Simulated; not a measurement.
## A series of single points on MgSe

System: MgSe (P6₃mc, 4 atoms in the cell).
Method: DFT, PBEsol, all-electron LAPW, scalar-relativistic, no spin polarisation.

The 6 runs differ only in the geometry, by a strain of the cell at fixed fractional positions. Against run 4, the strain is εzz = η. The structure derives from a Materials Project entry.

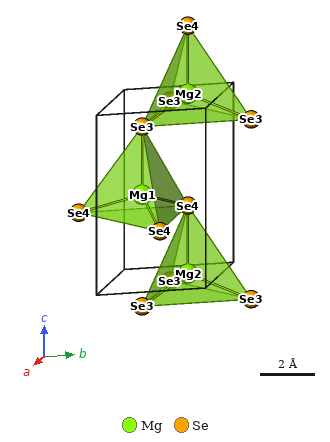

Figure 1. The structure of run 4 (polyhedral view of the cell of the calculation, seen slightly off an axis; polyhedra are completed across the faces of the cell; atoms are numbered from 1 in the order of the input).

### Input of run 4
```yaml
crystal:
  lattice:
    - [4.2214672133, 0.0, 0.0]
    - [-2.1107336067, 3.655897848, 0.0]
    - [0.0, 0.0, 6.8848850083]
  atoms:
    - { symbol: Mg, position: [0.6666666667, 0.3333333333, 0.49831224] }
    - { symbol: Mg, position: [0.3333333333, 0.6666666667, 0.99831224] }
    - { symbol: Se, position: [0.6666666667, 0.3333333333, 0.87668776] }
    - { symbol: Se, position: [0.3333333333, 0.6666666667, 0.37668776] }
kpoints:
  mp_grid: { grid: [7, 7, 4] }
  band_path:
    path:
      - [0.0, 0.0, 0.0]
      - [0.5, 0.0, 0.0]
      - [0.3333333333, 0.3333333333, 0.0]
      - [0.0, 0.0, 0.0]
      - [0.0, 0.0, 0.5]
      - [0.5, 0.0, 0.5]
      - [0.3333333333, 0.3333333333, 0.5]
      - [0.0, 0.0, 0.5]
      - [0.5, 0.0, 0.5]
    npoints: 5
scf:
  occupations: { method: fermi_dirac, width: 0.01 }
hamiltonian:
  xc: pbesol
  pseudopotentials: { kind: all_electron, lapw: { basis_error: 0.0005 } }
output:
  forces: true
  stress: true
  eigenvalues: true
```

Command:
```bash
dft run input.yaml --threads 1 --pin off --max-ram 6144MiB --backend cpu --events-out ev --progress --plain --runs-dir out
```

Lattice vectors (Å) and fractional positions of run 4:
```
   4.221467    0.000000    0.000000
  -2.110734    3.655898    0.000000
   0.000000    0.000000    6.884885
Mg  0.666667  0.333333  0.498312
Mg  0.333333  0.666667  0.998312
Se  0.666667  0.333333  0.876688
Se  0.333333  0.666667  0.376688
```

Run 2 differs from it as follows:
```diff
-    - [0.0, 0.0, 6.8848850083]
+    - [0.0, 0.0, 6.6803834734]
```

### Results, with one run withheld

| run | strain parameter η (%) | free energy per atom, from the lowest run given (meV) | pressure (GPa) | gap on the mesh (eV) |
| --- | --- | --- | --- | --- |
| 1 | −3.9604 | 6.23 | 1.29 | 2.59 |
| 2 | −2.9703 | ? | ? | ? |
| 3 | −1.9802 | 0.00 | 0.21 | 2.54 |
| 4 | 0.0000 | 0.98 | −0.71 | 2.49 |
| 5 | 0.9901 | 3.78 | −1.11 | 2.46 |
| 6 | 1.9802 | 7.92 | −1.49 | 2.41 |

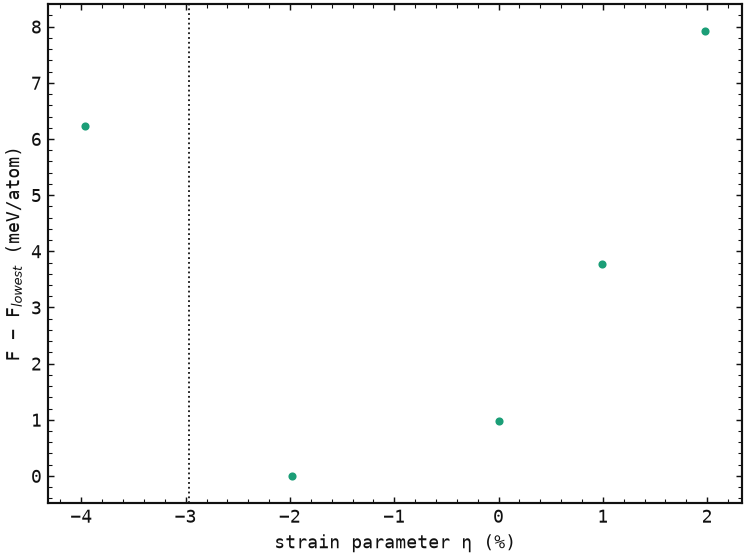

Figure 2. Free energy per atom of the runs given; the dotted line marks run 2.

What should run 2 give?

A cubic polynomial in the coordinate, fitted to the 5 runs given, misses them by under 0.01 meV per atom. With x = η + 0.5941, it reads F = 0.0023757 + 1.1726 x + 0.80795 x² − 0.026718 x³ (meV per atom). At run 2 it gives 2.14 meV per atom, and the run itself gives 2.13. The fit has its minimum at η = −1.2954 %. The gap on the mesh goes, without turning, from 2.59 eV in run 1 to 2.41 eV in run 6; run 2 has 2.57 eV. These are gaps of this functional on this mesh, which can miss the band edges; they aren't the measured gap.

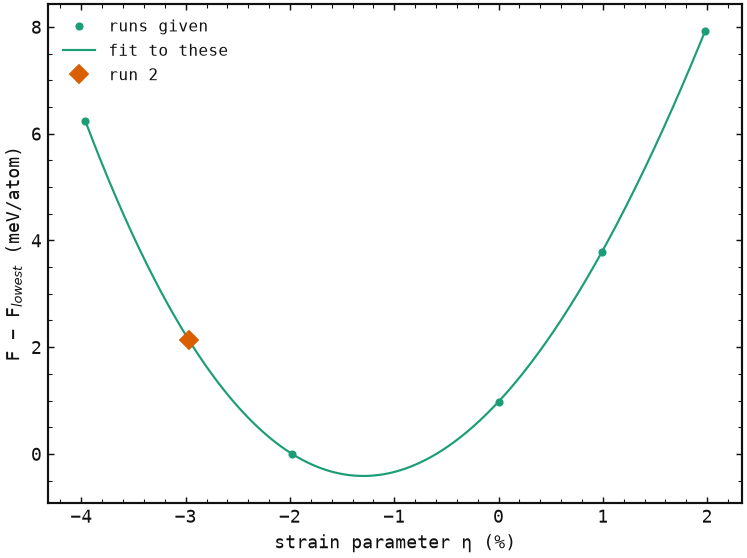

Figure 3. The fit and the withheld run.

### Output, shortened to warnings, some set-up lines, iterations and results (run 2)
```
Basis set: ecut = 258.28847280210056 eV, 977 PW (Γ), exchange–correlation at level 2
Symmetry: 12 space group operations
k-points: 24 of 196 (time reversal used)
Initial density: superposition of atomic densities (chi_scale 0.1, normalization cell, long waves kept (reshape's long-wave potential 0.00 eV rms))
[...]
SCF iter   1: F=—  HF=-143046.427029 eV  |F-HF|=—  |Δ(HF+E_count)|=         —  Δρ=3.09e-2  dr2=1.96e0  ethr=2.88e-3  ⟨swp⟩=2.0  Hψ=6372  notcnv=0
SCF iter   2: F=—  HF=-143045.844331 eV  |F-HF|=—  |Δ(HF+E_count)|=   5.83e-1  Δρ=1.51e-2  dr2=4.51e-1  ethr=2.88e-3  ⟨swp⟩=2.0  Hψ=3001  notcnv=0
SCF iter   3: F=—  HF=-143045.773556 eV  |F-HF|=—  |Δ(HF+E_count)|=   7.08e-2  Δρ=5.34e-3  dr2=5.74e-2  ethr=6.63e-4  ⟨swp⟩=2.0  Hψ=3000  notcnv=0
SCF iter   4: F=—  HF=-143045.778795 eV  |F-HF|=—  |Δ(HF+E_count)|=         —  Δρ=1.01e-3  dr2=9.19e-4  ethr=1.35e-6  ⟨swp⟩=2.0  Hψ=5040  notcnv=0
SCF iter   5: F=—  HF=-143045.775374 eV  |F-HF|=—  |Δ(HF+E_count)|=   3.42e-3  Δρ=3.74e-4  dr2=1.77e-4  ethr=1.35e-6  ⟨swp⟩=3.0  Hψ=3107  notcnv=0
SCF iter   6: F=—  HF=-143045.775686 eV  |F-HF|=—  |Δ(HF+E_count)|=   3.12e-4  Δρ=1.19e-4  dr2=2.45e-5  ethr=2.60e-7  ⟨swp⟩=3.0  Hψ=3133  notcnv=0
SCF iter   7: F=—  HF=-143045.775733 eV  |F-HF|=—  |Δ(HF+E_count)|=   4.69e-5  Δρ=4.13e-5  dr2=3.75e-6  ethr=3.60e-8  ⟨swp⟩=3.0  Hψ=2997  notcnv=0
SCF iter   8: F=-143045.775739 eV  HF=-143045.775739 eV  |F-HF|=9.05e-8  |Δ(HF+E_count)|=   6.15e-6  Δρ=6.93e-6  dr2=6.35e-8  ethr=5.51e-9  ⟨swp⟩=3.0  Hψ=3021  notcnv=0
SCF 1 converged in 8 iterations: F = -143045.775739 eV  dr2 = 6.35e-8
NSCF: frozen V_eff on 41 k-points
SCF converged after 8 iterations
Free energy (F): -143045.775739 eV
Harris-Foulkes:  -143045.775739 eV  (|F-HF|=9.05e-8)
Internal energy: -143045.775739 eV  (E = F + TS)
E sigma→0 (E₀):  -143045.775739 eV
Fermi energy:    5.808890 eV
--- Per-component energies (eV) ---
  E_band       = -4023.184587
  E_kinetic    = 146177.725683
  E_xc         = -5573.683101
  E_electrostatic = -283649.818321  (all electrons and nuclei)
  E_smearing   = -0.000000  (= −TS)
  E_closure    = 0.000000  (closes the sum)
  E_atoms      = -143029.796182  (free atoms, spherical and without spin; not in F)
  Σ components = -143045.775739   (vs F -143045.775739, Δ=0.00e0)
  Basis errors (estimates in eV, not in F): energy 2.3e-4 per atom: plane waves 2.1e-4 (1.2e-4 summed), levels above the bands 5.0e-250, relativity 1.1e-8, radial functions 2.0e-5, core shells 1.9e-11; eigenvalues (radial functions only) 4.3e-7; not estimated: angular momenta, meshes, grids; target …
--- Forces (eV/Å), atoms counted from 1 ---
  atom   1  Mg    -0.00000000     0.00000000    -0.17415424
  atom   2  Mg     0.00000000    -0.00000000    -0.17415424
  atom   3  Se    -0.00000000     0.00000000     0.17411314
  atom   4  Se     0.00000000    -0.00000000     0.17411314
  max |Σ_I F_I| component: 8.22e-5 eV/Å
--- Stress (GPa, compression-positive) ---
        0.157037       0.000000      -0.000000
        0.000000       0.157037       0.000000
       -0.000000       0.000000       1.880780
  P = ⅓ Tr σ = 0.7316 GPa (7.316 kbar)
```

Cost: 6 timed runs behind this (inputs of 4 atoms) took 52 to 56 s of wall time each (median 52 s), on one thread of Arm Neoverse V2. The hosts were shared, so the times are rough. The program was a development build.
